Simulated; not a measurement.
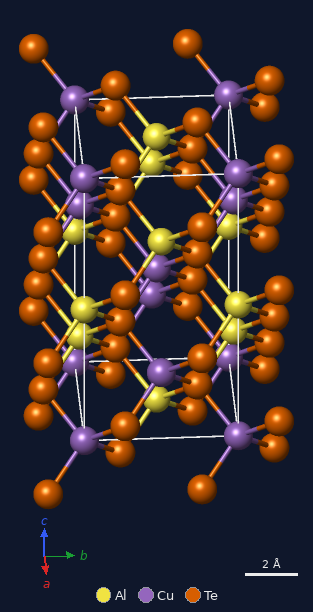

The starting point is crystalline AlCuTe2 (set up in I-42d) in its unrelaxed database cell. Style: ball-and-stick. Shown: the conventional cell (2 times the calculation's cell), from a free direction. Lengths and directions refer to the drawn axes.

All numbers below come from DFT PBE, scalar-relativistic, plane waves, PAW. (plane-wave cutoff 420 eV; k-point mesh 6 × 6 × 6; occupations gaussian; smearing width 0.02 eV; no spin polarisation)

The variant: The cell is strained by −0.4 % along c and −1.9 % across it (volume −4.0 %) and the Te atoms are displaced by 0.21 Å relative to the cell: Te8 0.21 Å along −b. No relaxation follows.

Input file:
```yaml
crystal:
  lattice:
    - [-2.93245308, 2.93245308, 5.88081182]
    - [2.93245308, -2.93245308, 5.88081182]
    - [2.93245308, 2.93245308, -5.88081182]
  atoms:
    - { symbol: Al, position: [0.5, 0.5, 0.0] }
    - { symbol: Al, position: [0.25, 0.75, 0.5] }
    - { symbol: Cu, position: [0.0, 0.0, 0.0] }
    - { symbol: Cu, position: [0.75, 0.25, 0.5] }
    - { symbol: Te, position: [0.375, 0.3395026716, 0.4645026716] }
    - { symbol: Te, position: [0.6604973284, 0.125, 0.0354973284] }
    - { symbol: Te, position: [0.875, 0.9104973284, 0.5354973284] }
    - { symbol: Te, position: [0.0895026716, 0.625, -0.0354973284] }
basis:
  ecutwfc: 420
kpoints:
  mp_grid: { grid: [6, 6, 6] }
hamiltonian:
  xc: pbe
scf:
  occupations: { method: gaussian, width: 0.02 }
output:
  forces: true
  stress: true
  eigenvalues: true
```

> What does the calculation give for the changed structure?

Near-neighbour distances before and after: Cu–Te 2.577 → 2.428 Å, Al–Te 2.577 → 2.667 Å. The space group stays I-42d (No. 122). The energy rises by 80.7 meV per atom. Pressure: 4.0 GPa before, 7.2 GPa after. The principal stresses (compression positive) are 7.6 GPa along c and 6.9 GPa across it. The largest forces, 1.5 eV/Å, act on Te5, Te6, Te7 and Te8; on Te7 it points along −a. The forces point straight back along the displacements (cosine −1.00). The gap on the k-mesh goes from 1.49 to 1.11 eV.

The changed structure in the same view:

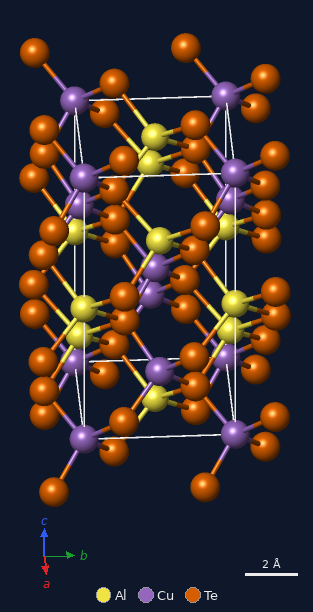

Cost: of two timed runs behind this (PBE single point; inputs of 8 atoms), the shorter took 24 s of wall time and the longer 34 s, on one thread (processor not recorded). The program was a development build.
